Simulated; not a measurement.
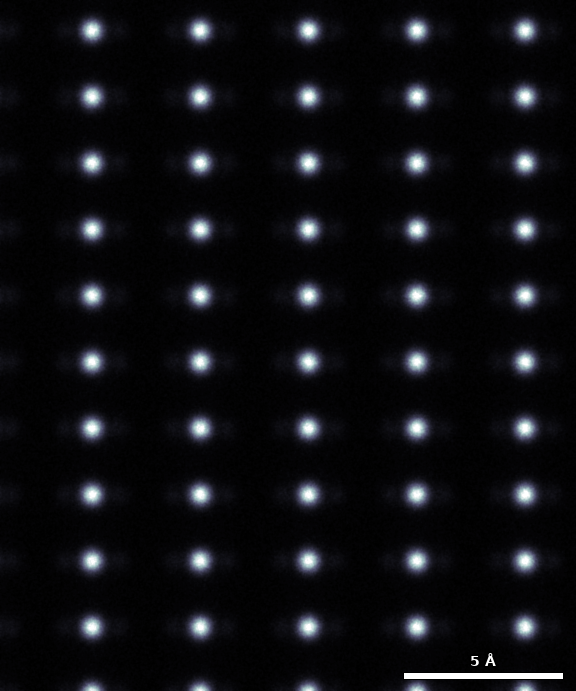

Dark-field STEM-like image of Al₂Pt (Fm-3m, No. 225). The image is simulated as a sum over atoms of Z^1.7, blurred by a 0.50 Å probe (no channelling). The probe carries 15 % of its weight in a tail 2.5 times as wide. Shot noise was added. Model: the end point of a relaxation with DFT, PAW plane waves, pbe.

```cif
data_structure
_symmetry_space_group_name_H-M 'P 1'
_symmetry_Int_Tables_number 1
_cell_length_a 5.9468
_cell_length_b 5.9468
_cell_length_c 5.9468
_cell_angle_alpha 90.000
_cell_angle_beta 90.000
_cell_angle_gamma 90.000
_cell_volume 210.31
loop_
_atom_site_label
_atom_site_type_symbol
_atom_site_fract_x
_atom_site_fract_y
_atom_site_fract_z
_atom_site_occupancy
Pt1 Pt 0.00000 0.00000 0.00000 1
Al1 Al 0.25000 0.75000 0.75000 1
Al2 Al 0.25000 0.25000 0.75000 1
Pt2 Pt 0.00000 0.50000 0.50000 1
Al3 Al 0.25000 0.25000 0.25000 1
Al4 Al 0.25000 0.75000 0.25000 1
Pt3 Pt 0.50000 0.00000 0.50000 1
Al5 Al 0.75000 0.75000 0.25000 1
Al6 Al 0.75000 0.25000 0.25000 1
Pt4 Pt 0.50000 0.50000 0.00000 1
Al7 Al 0.75000 0.25000 0.75000 1
Al8 Al 0.75000 0.75000 0.75000 1
```

### Which beam direction gives this image, [111], [211], [221] or [001]? (Directions equivalent by symmetry count as one.)

[211]. The projected cells are 2.43 × 2.43 Å, 120° for [111]; 2.10 × 3.43 Å, 90° for [211]; 1.40 × 2.22 Å, 108° for [221]; 2.97 × 2.97 Å, 90° for [001], and the image repeats as the [211] one does.

The run behind this (3 atoms in its input) took 16 s on 2 threads of Arm Neoverse V1. Launch command: `dft run input.yaml --threads 2 --pin off --max-ram 3584MiB --backend cpu --events-out ev --progress --plain --runs-dir out`. The host was shared, so the time is rough. The program was a development build.
